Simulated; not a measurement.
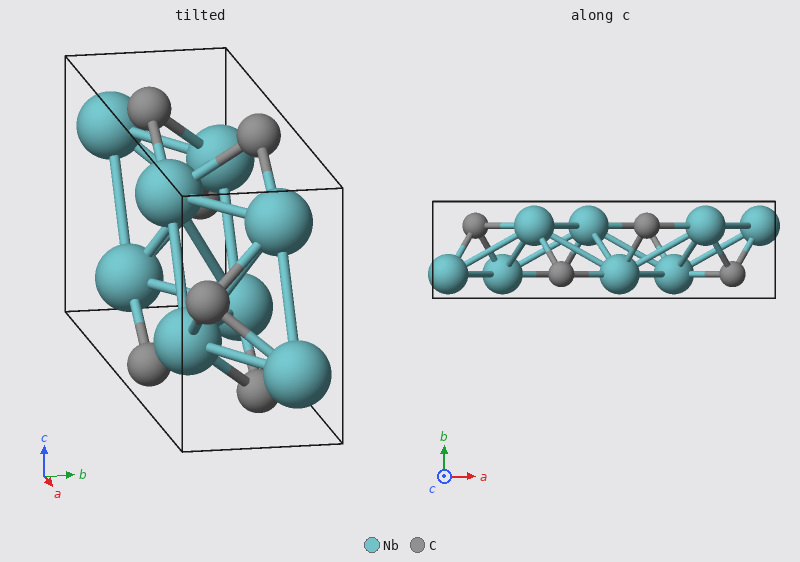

A ball-and-stick rendering, viewed slightly off an axis and along the c axis. Atoms at the boundary of the conventional unit cell (the box) are drawn once for each face, edge or corner they touch.

Nb₂C, space group Pnma (No. 62), a = 10.965 Å, b = 3.100 Å, c = 4.989 Å, α = 90.00°, β = 90.00°, γ = 90.00°. It derives from a structure listed in the Materials Project. Earlier steps of the study may have refined or changed the cell and positions. It was run through an electronic-structure code as a DFT input.

This one geometry was computed with an electronic-structure code (DFT, plane waves, PAW) at three levels of theory: LDA, r2SCAN and PBE.

**Which level gives the highest pressure at this volume, and what does that say about its equilibrium volume?**

Highest: PBE (0.0 GPa), which points to the largest equilibrium volume. Lowest, with the smallest volume: LDA (-10.3 GPa). Levels within 0.5 GPa of each other can't be told apart.

**How does the band gap change with the level of theory?**

All levels give a metal.

**Collect the results in a table.**

| level | cutoff (eV) | k-mesh of the run's cell | gap (eV) | pressure (GPa) |
| --- | --- | --- | --- | --- |
| LDA | 420 | 4×12×8 | metal | -10.3 |
| r2SCAN | 500 | 4×12×8 | metal | -0.8 |
| PBE | 420 | 4×12×8 | metal | 0.0 |

Gaps are taken on the k-mesh, the band path or extra points of each run.

Wall times with 12 atoms in the input: LDA single point, 4.6 min; PBE single point, 4.7 min; r2SCAN single point, 7.5 min. They ran on one thread of Arm Neoverse V2. Launch command: `dft run input.yaml --threads 1 --pin off --max-ram 2560MiB --backend cpu --events-out ev --progress --plain --runs-dir out`. The times give a sense of scale, and aren't a controlled comparison. The hosts were shared, and the program was a development build.
